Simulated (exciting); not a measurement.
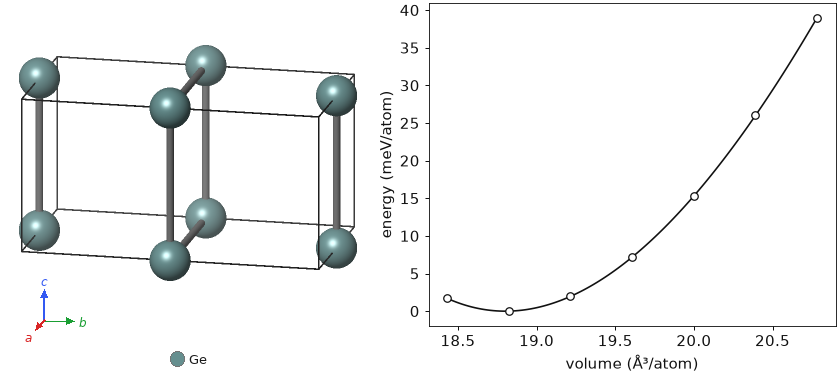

The plot gives the computed energy against volume for Ge, space group Cmmm (No. 65). The conventional cell is drawn beside the plot.

Cell as given: a = 2.952 Å, b = 2.952 Å, c = 2.698 Å, α = 90.00°, β = 90.00°, γ = 123.51°; 1 atom.

Method: all-electron LAPW DFT, no spin polarisation; energies at scaled volumes of the given cell, shape and fractions fixed, counted from the fit's minimum, third-order Birch-Murnaghan fit (exciting sodium). Level: LDA-Wigner.

k mesh 8×8×7; occupations Gaussian; smearing width 0.136 eV; potentials all electron LAPW+lo, shipped species files; program settings rgkmax 9.

This calculation gives: equilibrium volume 18.80 Å³/atom and bulk modulus 72.1 GPa.

Now the level changes from LDA-Wigner to PBEsol. The second calculation uses k mesh 11×11×10, smearing width 0.05 eV and occupations Fermi–Dirac. Predict the effect.

The equilibrium volume falls from 18.80 to 18.45 Å³/atom (−1.9 %) and the bulk modulus rises from 72.1 to 76.4 GPa (+6.0 %).

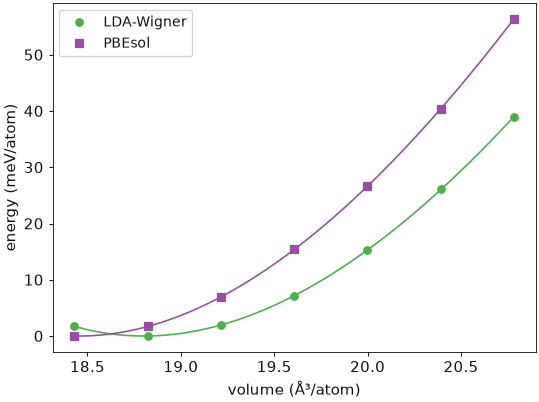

The two results together.

For LDA-Wigner, limits of the calculation: the atomic fractions, and in a volume scan the shape, are frozen while scaling, which makes layered, chain and framework solids too stiff.

For PBEsol, limits of the calculation: the fit and the printed pressures may not fully agree, or the minimum may lie near the end of the range; the atomic fractions, and in a volume scan the shape, are frozen while scaling, which makes layered, chain and framework solids too stiff.

V0 and the bulk modulus come from third-order Birch–Murnaghan fits.

Wall-clock times, where recorded: LDA-Wigner equation of state (7 runs), 24 to 29 s each on one thread of AMD EPYC 7R13 (Zen 3); PBEsol equation of state (7 runs), 74 s to 2.2 min each on one thread of AMD EPYC 7R43 (Zen 3). Launch command: `OMP_NUM_THREADS=1 exciting_smp`. The times give a sense of scale, and aren't a controlled comparison. The hosts were shared, so the times are rough.
